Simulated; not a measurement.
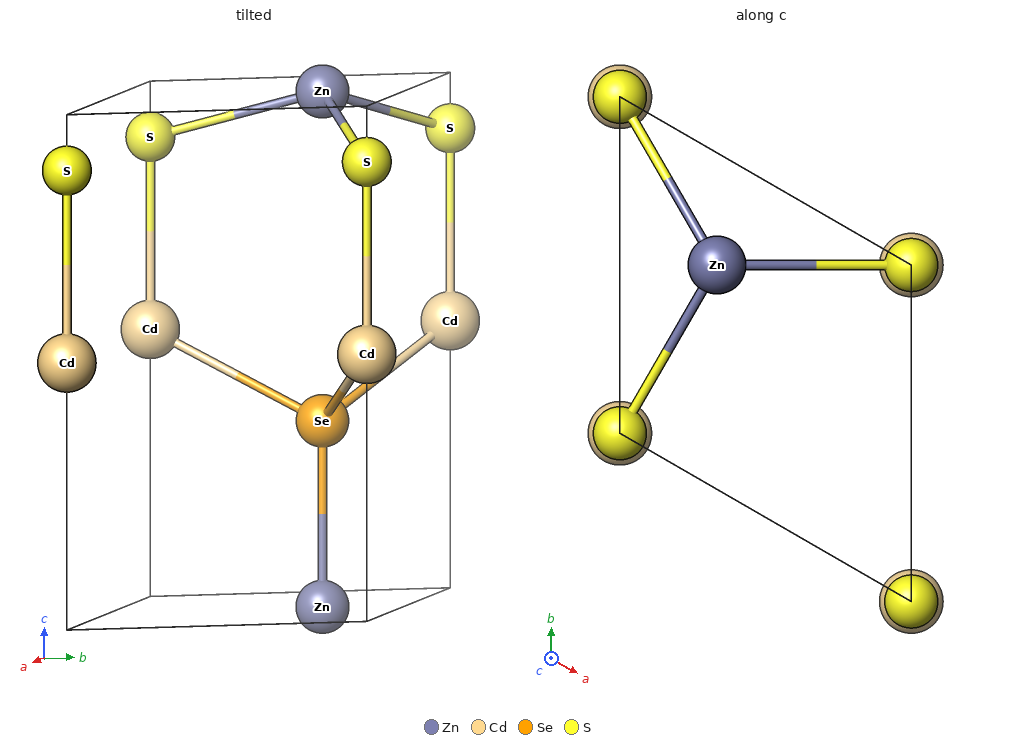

A ball-and-stick rendering, viewed slightly off an axis and along the c axis. Lines trace the edges of the conventional unit cell.

ZnCdSeS, space group P3m1 (No. 156), a = 4.043 Å, b = 4.043 Å, c = 6.773 Å, α = 90.00°, β = 90.00°, γ = 120.00°. The initial geometry was a structure listed in the Materials Project. Earlier steps of the study may have refined or changed the cell and positions. It went into a calculation with the program.

This one geometry was computed with an electronic-structure code (DFT, plane waves, PAW) at six levels of theory: PBE with spin-orbit coupling, LDA, HSE06, r2SCAN, PBE0 and PBE. It was relaxed beforehand with r2SCAN.

Q: Which level gives the highest pressure at this volume, and what does that say about its equilibrium volume?

A: Highest: PBE with spin-orbit coupling (1.7 GPa) and PBE (1.8 GPa), which points to the largest equilibrium volume. Lowest, with the smallest volume: LDA (-3.5 GPa). Levels within 0.5 GPa of each other can't be told apart.

Q: How does the band gap change with the level of theory?

A: LDA: a gap of 0.42 eV, direct; PBE with spin-orbit coupling: a gap of 0.55 eV, direct; PBE: a gap of 0.66 eV, direct; r2SCAN: a gap of 1.15 eV, direct; HSE06: a gap of 1.66 eV, direct; PBE0: a gap of 2.29 eV, direct.

Q: Collect the results in a table.

A:
| level | cutoff (eV) | k-mesh of the run's cell | gap (eV) | pressure (GPa) |
| --- | --- | --- | --- | --- |
| PBE with spin-orbit coupling | 420 | 12×12×4 | 0.55 | 1.7 |
| LDA | 420 | 12×12×4 | 0.42 | -3.5 |
| HSE06 | 420 | 6×6×4 | 1.66 | 0.7 |
| r2SCAN | 500 | 12×12×4 | 1.15 | 0.0 |
| PBE0 | 420 | 6×6×4 | 2.29 | 0.5 |
| PBE | 420 | 12×12×4 | 0.66 | 1.8 |

Gaps are taken on the k-mesh or band path of each run.

Cost: 6 timed runs behind this (inputs of 4 atoms) needed 14 s to 3.8 min of wall time each (median 52 s), on 2 threads of Arm Neoverse V1. For example: LDA single point, 14 s; PBE band structure, 18 s; r2SCAN single point, 32 s; PBE0 single point, 3.8 min; HSE06 single point, 3.8 min. Launch command: `dft run input.yaml --threads 2 --pin off --max-ram 2211MiB --backend cpu --events-out ev --progress --plain --runs-dir out`. The times give a sense of scale, and aren't a controlled comparison. The hosts were shared, so the times are rough. The program was a development build.
